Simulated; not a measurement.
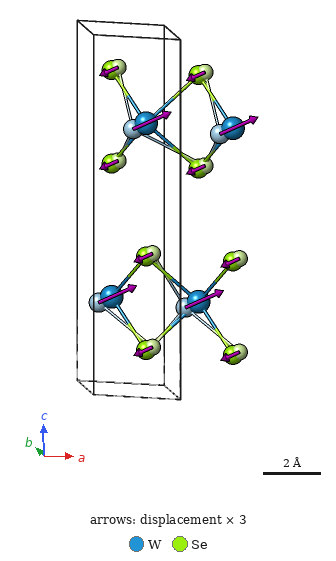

A relaxation of solid WSe$_{2}$ (set up in P1). The starting structure is drawn faded, the final one solid; purple arrows show the displacements, magnified 3 times.

Style: ball-and-stick. Shown: the cell of the calculation, repeated 2 × 1 × 1 with one cell outlined, slightly off an axis.

Case: all Se atoms moved 0.8 Å in one direction; relaxed back.

All numbers below come from DFT LDA, scalar-relativistic, plane waves, PAW. (plane-wave cutoff 420 eV; k-point mesh 12 × 12 × 2; occupations gaussian; smearing width 0.05 eV; no spin polarisation; cell and atoms relaxed; force threshold 0.01 eV/Å; at most 80 steps)

What did the optimiser do to the structure, and how much energy did it gain?

Answer. The largest moves relative to the cell, 0.53 Å, are those of W atoms. By element the largest moves are W 0.53 Å, Se 0.27 Å. The volume changes by +0.1 %, with a = b unchanged at 3.250 Å, c 12.823 → 12.829 Å (0.0 %). Near-neighbour distances that change, for instance: Se–W 3.228 → 2.510 Å, Se–W 1.852 → 2.510 Å, Se–W 2.849 → 2.510 Å, Se–W 2.395 → 2.510 Å. New near contacts form, among them: Se–W (3.23 → 2.51 Å). Bond angles that change, for instance: Se–W–Se 164.1° → 136.1°, Se–W–Se 109.7° → 136.1°, Se–W–Se 102.7° → 83.2°. Within 0.06 Å the space group is Cc at the start and P6_3/mmc at the end; at a tighter tolerance it can be lower. After 8 accepted moves (9 points after the start) the energy has fallen by 2349 meV per atom. The largest force component goes from 19 to 0.0038 eV/Å. The pressure goes from 43.80 to −0.03 GPa. The SCF was repeated once at an unchanged geometry on a basis and grid sized afresh for the cell, which shifted the energy by less than 0.05 meV per atom at most.

Limits of the set-up: without a dispersion correction the spacing of layers or molecules that only dispersion holds together is unreliable.

Cost: the LDA cell relaxation behind this (6 atoms in its input) took 10 min (wall time) on 2 threads of Arm Neoverse V1, with a peak memory of 0.95 GiB. The command was `dft run input.yaml --threads 2 --pin off --max-ram 5120MiB --backend cpu --events-out ev --progress --plain --runs-dir out`. The host was shared, and the program was a development build.
